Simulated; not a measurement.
**SnSe2: a changed input and its effect**

System: SnSe2 (3 atoms in the cell).
Method of run 1: DFT PBE, scalar-relativistic, plane waves, PAW, no spin polarisation.

The structure derives from an entry of the Crystallography Open Database. Text and figures count atoms from 1; the logs count them from 0 in places.

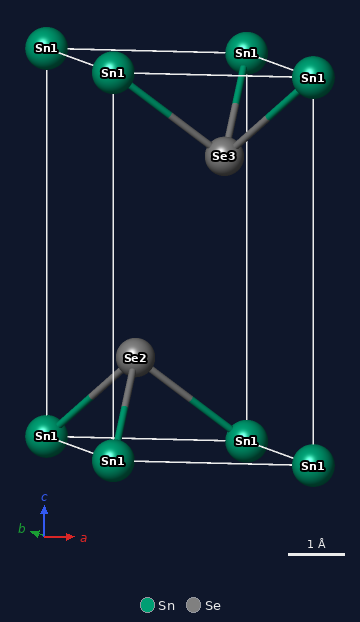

Figure 1. The structure as given in the input (ball-and-stick view of the cell of the calculation, seen slightly off an axis; atoms are numbered from 1 in the order of the input). An atom can appear more than once, as a periodic image. Near neighbours in the periodic cell (some may lie outside the picture): Sn has 6 Se at 2.64 Å; Se has 3 Sn at 2.64 Å.

**Input, run 1**
```yaml
crystal:
  lattice:
    - [3.6394420081, 0.0, 0.0]
    - [-1.8197210041, 3.1518492346, 0.0]
    - [0.0, 0.0, 6.9880221146]
  atoms:
    - { symbol: Sn, position: [0.0, 0.0, 0.0] }
    - { symbol: Se, position: [0.3333333333, 0.6666666667, 0.2281493097] }
    - { symbol: Se, position: [0.6666666667, 0.3333333333, 0.7718506903] }
basis:
  ecutwfc: 420
kpoints:
  mp_grid: { grid: [12, 12, 4] }
hamiltonian:
  xc: pbe
scf:
  occupations: { method: gaussian, width: 0.05 }
output:
  forces: true
  stress: true
  eigenvalues: true
```

Command:
```bash
dft run input.yaml --threads 1 --pin off --max-ram 2560MiB --backend cpu --events-out ev --progress --plain --runs-dir out
```

Hardware: 1 thread of Arm Neoverse V2, 24 GiB of memory available, shared host.

**Output, shortened to warnings, some set-up lines, iterations and results (run 1)**
```
Basis set: ecut = 420 eV, 1535 PW (Γ), exchange–correlation on 50×50×96 points (8 copies of the dense FFT grid, shifted against one another)
Symmetry: 12 space group operations
k-points: 69 of 576
Initial density: superposition of atomic densities (neutral atoms: chi_scale 0, normalization atom), corrected by the library's trained network
[...]
SCF iter   1: F=—  HF=-16963.085357 eV  |F-HF|=—  |Δ(HF+E_count)|=         —  Δρ=1.45e-3  dr2=1.13e-3  ethr=1.77e-3  ⟨swp⟩=6.5  Hψ=8551  notcnv=0
SCF iter   2: F=—  HF=-16963.084523 eV  |F-HF|=—  |Δ(HF+E_count)|=   8.34e-4  Δρ=7.37e-4  dr2=2.93e-4  ethr=2.45e-6  ⟨swp⟩=2.0  Hψ=3385  notcnv=0
SCF iter   3: F=—  HF=-16963.084667 eV  |F-HF|=—  |Δ(HF+E_count)|=   1.44e-4  Δρ=3.44e-4  dr2=4.60e-5  ethr=6.36e-7  ⟨swp⟩=2.0  Hψ=2760  notcnv=0
SCF iter   4: F=—  HF=-16963.084683 eV  |F-HF|=—  |Δ(HF+E_count)|=   1.59e-5  Δρ=6.67e-5  dr2=3.19e-6  ethr=9.99e-8  ⟨swp⟩=2.0  Hψ=2366  notcnv=0
SCF iter   5: F=—  HF=-16963.084685 eV  |F-HF|=—  |Δ(HF+E_count)|=   2.12e-6  Δρ=1.75e-5  dr2=1.95e-7  ethr=6.94e-9  ⟨swp⟩=2.2  Hψ=3393  notcnv=0
SCF iter   6: F=-16963.084685 eV  HF=-16963.084685 eV  |F-HF|=2.12e-8  |Δ(HF+E_count)|=   1.46e-7  Δρ=5.00e-6  dr2=2.29e-8  ethr=2.17e-10  ⟨swp⟩=6.0  Hψ=8376  notcnv=0
SCF 1 converged in 6 iterations: F = -16963.084685 eV  dr2 = 2.29e-8
SCF converged after 6 iterations
Free energy (F): -16963.084685 eV
Harris-Foulkes:  -16963.084685 eV  (|F-HF|=2.12e-8)
Internal energy: -16963.084685 eV  (E = F + TS)
E sigma→0 (E₀):  -16963.084685 eV
Fermi energy:    8.055923 eV
--- Per-component energies (eV) ---
  E_band       = -884.087876
  E_kinetic    = 429.194673
  E_local      = -6876.541798  (includes V_loc(G=0)·N_el)
  E_nonlocal   = -1222.512124
  E_hartree    = 3502.133594
  E_xc         = -591.537919
  E_vxc        = -293.640178  (∫ρ·V_xc dr)
  E_paw        = -7963.911854  (= ΣΔE_a)
  E_vpaw       = 75.145670  (= ΣTr[D̂ρ^β])
  E_aug_tail   = -0.001175  (compensation charges beyond the density's cutoff)
  E_ewald      = -4239.908083
  E_smearing   = -0.000000  (= −TS)
  E_closure    = 0.000000  (closes the sum)
  Σ components = -16963.084685   (vs F -16963.084685, Δ=0.00e0)
--- Forces (eV/Å), atoms counted from 1 ---
  atom   1  Sn     0.00000000    -0.00000000     0.00000000
  atom   2  Se     0.00000000     0.00000000     0.85611082
  atom   3  Se    -0.00000000    -0.00000000    -0.85611082
  max |Σ_I F_I| component: 2.22e-16 eV/Å
--- Stress (GPa, compression-positive) ---
       10.662420      -0.000000       0.000000
        0.000000      10.662420       0.000000
        0.000000       0.000000       5.660689
  P = ⅓ Tr σ = 8.9952 GPa (89.952 kbar)
```

The input of run 2 differs as follows (lines with − go, lines with + come):
```diff
-    - [3.6394420081, 0.0, 0.0]
-    - [-1.8197210041, 3.1518492346, 0.0]
+    - [4.075013525, 0.0, 0.0]
+    - [-2.0375067625, 3.5290652334, 0.0]
```

How does run 2 compare with run 1?

With the same functional and potentials, run 2 lies 46.8 meV per atom lower. The gap on the mesh goes from 0.57 to 0.67 eV. The pressure goes from 9.00 to −4.23 GPa. The largest force goes from 0.856 to 0.454 eV/Å. The volume per atom goes from 26.72 to 33.50 Å³. The number of SCF iterations is the same. The plane waves at Γ go from 1535 to 1967.

**Output, shortened to warnings, some set-up lines, iterations and results (run 2)**
```
Basis set: ecut = 420 eV, 1967 PW (Γ), exchange–correlation on 60×60×96 points (8 copies of the dense FFT grid, shifted against one another)
Symmetry: 12 space group operations
k-points: 69 of 576
Initial density: superposition of atomic densities (neutral atoms: chi_scale 0, normalization atom), corrected by the library's trained network
[...]
SCF iter   1: F=—  HF=-16963.226600 eV  |F-HF|=—  |Δ(HF+E_count)|=         —  Δρ=1.65e-3  dr2=6.65e-3  ethr=1.77e-3  ⟨swp⟩=6.5  Hψ=8583  notcnv=0
SCF iter   2: F=—  HF=-16963.224819 eV  |F-HF|=—  |Δ(HF+E_count)|=   1.78e-3  Δρ=6.64e-4  dr2=3.12e-4  ethr=1.45e-5  ⟨swp⟩=2.0  Hψ=3002  notcnv=0  defer=21
SCF iter   3: F=—  HF=-16963.224990 eV  |F-HF|=—  |Δ(HF+E_count)|=   1.71e-4  Δρ=3.28e-4  dr2=7.06e-5  ethr=6.78e-7  ⟨swp⟩=2.9  Hψ=3069  notcnv=0
SCF iter   4: F=—  HF=-16963.225052 eV  |F-HF|=—  |Δ(HF+E_count)|=   6.24e-5  Δρ=6.05e-5  dr2=4.80e-6  ethr=1.54e-7  ⟨swp⟩=2.0  Hψ=2415  notcnv=0
SCF iter   5: F=—  HF=-16963.225061 eV  |F-HF|=—  |Δ(HF+E_count)|=   8.69e-6  Δρ=2.17e-5  dr2=6.28e-7  ethr=1.04e-8  ⟨swp⟩=2.1  Hψ=3120  notcnv=0
SCF iter   6: F=-16963.225063 eV  HF=-16963.225063 eV  |F-HF|=2.92e-8  |Δ(HF+E_count)|=   1.83e-6  Δρ=5.42e-6  dr2=6.02e-8  ethr=2.17e-10  ⟨swp⟩=6.4  Hψ=8310  notcnv=0
SCF 1 converged in 6 iterations: F = -16963.225063 eV  dr2 = 6.02e-8
SCF converged after 6 iterations
Free energy (F): -16963.225063 eV
Harris-Foulkes:  -16963.225063 eV  (|F-HF|=2.92e-8)
Internal energy: -16963.225063 eV  (E = F + TS)
E sigma→0 (E₀):  -16963.225063 eV
Fermi energy:    4.948623 eV
--- Per-component energies (eV) ---
  E_band       = -999.874067
  E_kinetic    = 418.782516
  E_local      = -7157.214718  (includes V_loc(G=0)·N_el)
  E_nonlocal   = -1222.343270
  E_hartree    = 3586.450765
  E_xc         = -586.987874
  E_vxc        = -287.367435  (∫ρ·V_xc dr)
  E_paw        = -7963.380657  (= ΣΔE_a)
  E_vpaw       = 75.365824  (= ΣTr[D̂ρ^β])
  E_aug_tail   = -0.001147  (compensation charges beyond the density's cutoff)
  E_ewald      = -4038.530678
  E_smearing   = -0.000000  (= −TS)
  E_closure    = -0.000000  (closes the sum)
  Σ components = -16963.225063   (vs F -16963.225063, Δ=0.00e0)
--- Forces (eV/Å), atoms counted from 1 ---
  atom   1  Sn    -0.00000000    -0.00000000     0.00000000
  atom   2  Se    -0.00000000     0.00000000    -0.45425658
  atom   3  Se     0.00000000    -0.00000000     0.45425658
  max |Σ_I F_I| component: 6.94e-18 eV/Å
--- Stress (GPa, compression-positive) ---
       -5.113020       0.000000       0.000000
        0.000000      -5.113020       0.000000
        0.000000       0.000000      -2.468338
  P = ⅓ Tr σ = -4.2315 GPa (-42.315 kbar)
```

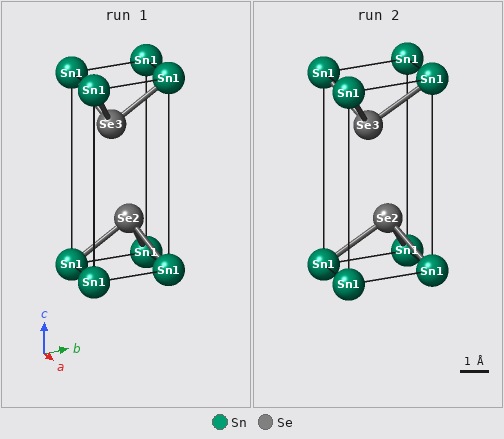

Figure 2. The two input geometries at one scale (ball-and-stick view of the cell of the calculation, seen slightly off an axis). The atoms keep their places relative to the cell (all moves are under 0.005 Å). The volume changes by +25.4 %, with a = b 3.639 → 4.075 Å (+12.0 %), c stays at 6.988 Å. Among the contacts that change: Sn1–Se2 2.638 → 2.842 Å.

**The two runs side by side**

| quantity | run 1 | run 2 |
| --- | --- | --- |
| outcome | converged | converged |
| free energy per atom (eV) | −5654.3616 | −5654.4084 |
| gap on the mesh (eV) | 0.57 | 0.67 |
| pressure (GPa) | 9.00 | −4.23 |
| volume per atom (Å³) | 26.72 | 33.50 |
| largest force (eV/Å) | 0.856 | 0.454 |
| SCF iterations | 6 | 6 |
| irreducible k-points | 69 | 69 |
| plane waves at Γ | 1535 | 1967 |
| wall time (shared host) | 5.8 s | 7.1 s |

For run 1: The cell is under a pressure of 9.0 GPa at this level, so it is not at its volume of zero pressure.
